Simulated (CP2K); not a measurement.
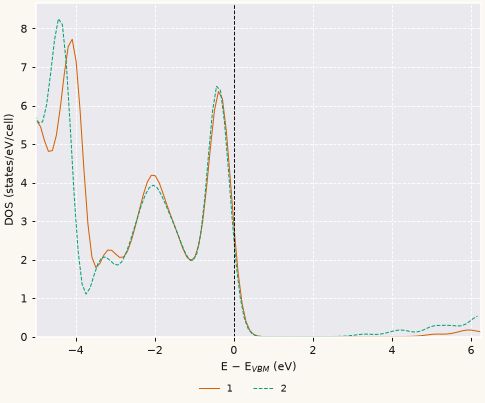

Total densities of states of fluorite-type CdF₂, space group Fm-3m, 3 atoms in the primitive cell (cubic a = 5.388 Å), by two methods on the same cell. The DOS curves are built from the levels of the k mesh with Gaussians 0.55 eV wide, which also blur the band edges; ripples of that width can come from the mesh. Each is counted from its own valence-band top.

Which curve is which? The methods: TASK, LDA.

Answer. 1 is TASK; 2 is LDA. TASK gives a gap of 4.62 eV and LDA gives a gap of 2.76 eV.

Settings. TASK: POTENTIAL_UZH Cd GTH-SCAN-q12, F GTH-SCAN-q7; TZVP-MOLOPT-SCAN-GTH basis, no spin polarisation, no spin-orbit coupling, 9×9×9 k mesh, Fermi-Dirac smearing of 0.05 eV (CP2K 2026.2). LDA: GTH_POTENTIALS Cd GTH-PADE-q12, F GTH-PADE-q7; TZVP-MOLOPT-PBE-GTH basis, no spin polarisation, no spin-orbit coupling, 9×9×9 k mesh, Fermi-Dirac smearing of 0.05 eV (CP2K 2026.2).

Gaps are the smallest over all k points computed. The cell is at 12 GPa in TASK and −4 GPa in LDA. The basis of atomic orbitals isn't converged, which shifts gaps and empty levels. TASK: the potentials were made for another functional. LDA, GGA and most meta-GGA functionals understate gaps.

Wall times with 3 atoms in the input: LDA band structure, 42 s on one thread of Arm Neoverse V2; TASK band structure, 1.9 min on one thread of Intel Xeon Platinum 8488C (Sapphire Rapids). Launch command: `OMP_NUM_THREADS=1 cp2k.psmp -i cdf2_bands.inp -o cdf2_bands.out`. Each time covers all that its run computed. The hosts were shared, so the times are rough.
